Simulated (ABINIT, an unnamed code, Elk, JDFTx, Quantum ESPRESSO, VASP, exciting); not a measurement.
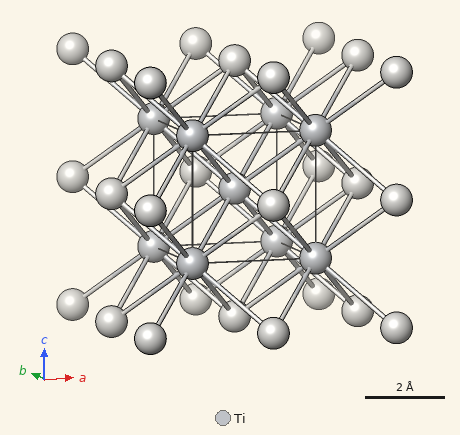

Ti, body-centred cubic (W type), space group Im-3m (No. 229), a = 3.282 Å, b = 3.282 Å, c = 3.282 Å, α = 90.00°, β = 90.00°, γ = 90.00° (17.68 Å³/atom). This ball-and-stick model is shown slightly off an axis. Lines trace the edges of the conventional unit cell. Outside the box, the atoms bonded to those within are drawn, in fainter colours. The cell is a measured structure from the Crystallography Open Database. This isn't the form of Ti at room conditions, which is hcp.

The cell was scaled uniformly, at fixed shape and fractional positions, in eight programs or potential sets. Alike in all runs: functional PBE; k mesh 11 × 11 × 11 on the run's cell of 1 atom; occupations fermi-dirac, width 0.05 eV; no spin polarisation; no spin-orbit coupling.

Energies from ABINIT (JTH PAW PBE v2.0):

| volume (Å³/atom) | E − E(lowest point) (meV/atom) |
| --- | --- |
| 16.616 | 8.55 |
| 16.969 | 1.64 |
| 17.323 | 0.00 |
| 17.676 | 2.89 |
| 18.030 | 10.24 |
| 18.383 | 21.38 |
| 18.737 | 36.11 |

Q: What equilibrium volume and bulk modulus do these points give?

A: V0 = 17.27 Å³/atom (a0 = 3.257 Å), B0 = 106 GPa and B0′ = 3.6. V0 lies 2.3 % below the volume of the cell as given.

The same fit in all programs:

```tsv
program	V0 (Å³/atom)	a0 (Å)	B0 (GPa)	B0′
ABINIT (JTH PAW PBE v2.0)	17.27	3.257	106	3.6
Elk (all-electron)	17.24	3.255	105	3.4
unnamed code (unnamed-code PAW soft_1)	17.24	3.255	105	3.5
VASP (PBE potentials, release 64 Ti_sv)	17.21	3.253	105	3.5
exciting (all-electron)	17.25	3.255	106	3.7
Quantum ESPRESSO (SSSP 1.3 efficiency)	17.24	3.255	105	3.5
unnamed-code LAPW (all-electron)	?	?	?	?
JDFTx (PseudoDojo 0.5 standard)	17.26	3.256	105	3.4
```

Q: What does unnamed-code LAPW (all-electron) give?

A: V0 = 17.24 Å³/atom, a0 = 3.255 Å, B0 = 105 GPa and B0′ = 3.5. The other rows span 17.21 to 17.27 Å³/atom and 105 to 106 GPa.

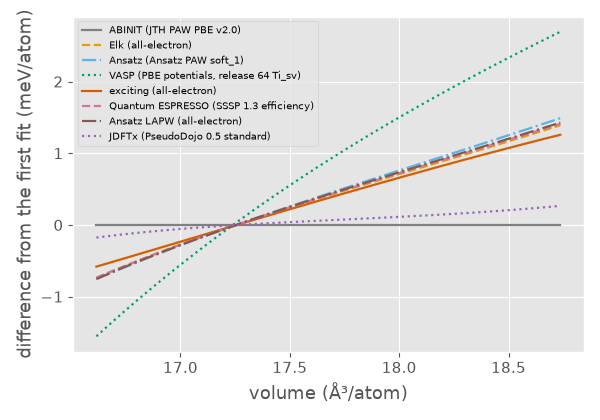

Each fitted curve, counted from its own minimum, less that of ABINIT (JTH PAW PBE v2.0). With one functional throughout, the spread comes from potentials, basis sets and numerical settings; B0′ is uncertain by a few tenths over so narrow a range.

Wall times, where recorded: PBE equation of state in the unnamed code (2 runs), 6.1 to 23 s each on one thread. They ran on various Arm Neoverse and Intel Xeon processors. The hosts were shared, and the unnamed code was a development build. Quantum ESPRESSO was version 7.5.
